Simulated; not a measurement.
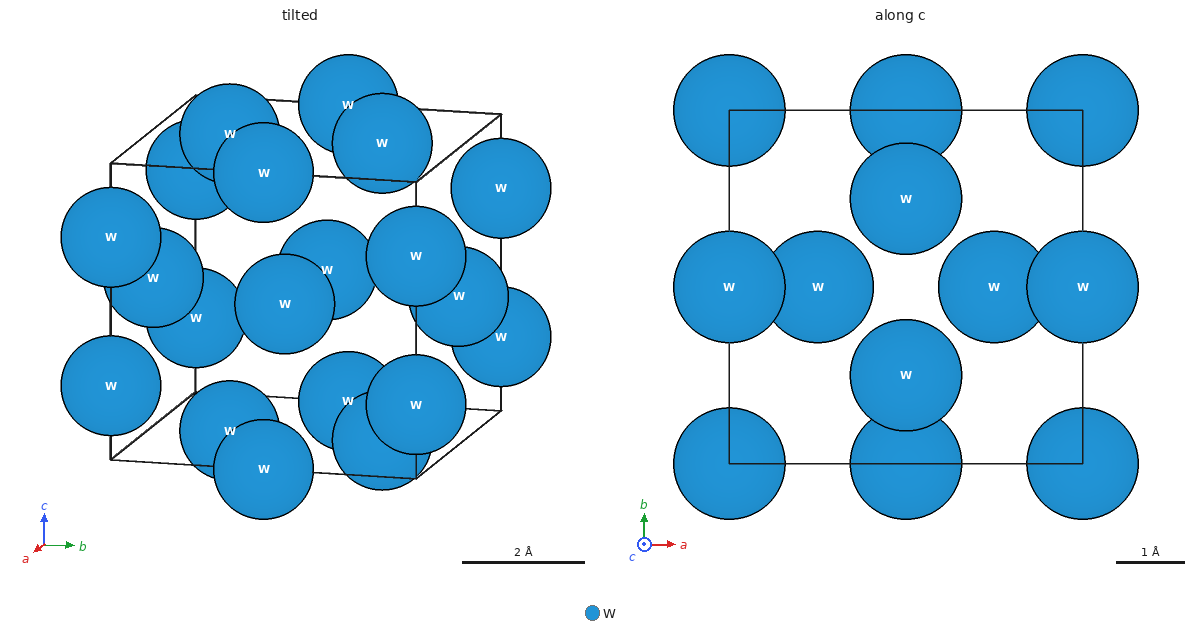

View slightly off an axis and along the c axis, drawn as a spheres-only model. The box is the conventional unit cell; atoms on or close to its faces, edges and corners are drawn wherever they repeat.

W, space group P4_2/mmc (No. 131), a = 5.23 Å, b = 5.23 Å, c = 5.03 Å, α = 90.00°, β = 90.00°, γ = 90.00°.

The calculation used an electronic-structure code, DFT PBEsol, scalar-relativistic, plane waves, PAW, with plane-wave cutoff 420 eV, Brillouin-zone sampling on an 8×8×8 mesh, Gaussian smearing of 0.15 eV, no spin polarisation.

> Is it conducting or gapped at this level?

No gap: in this calculation bands cross the Fermi level.

> What is the pressure at this volume?

The computed pressure is -20.6 GPa (stretched: it would shrink). The stress isn't hydrostatic: its largest component is 25.5 GPa in size.

The initial geometry was a structure as deposited in the Crystallography Open Database. The cell was then strained or its atoms displaced on purpose. A calculation with the program used it as input.

At this level of theory the run's own cell isn't at rest (stretched, at -21 GPa), so its distances can differ from those at equilibrium, the more so the softer the solid.

Cost: the PBEsol single point behind this (8 atoms in its input) took 15 s (wall time) on 2 threads of Arm Neoverse V2, with a peak memory of 0.72 GiB. Launch command: `dft run input.yaml --threads 2 --pin off --max-ram 5120MiB --backend cpu --events-out ev --progress --plain --runs-dir out`. The host was shared with other jobs. The program was a development build.
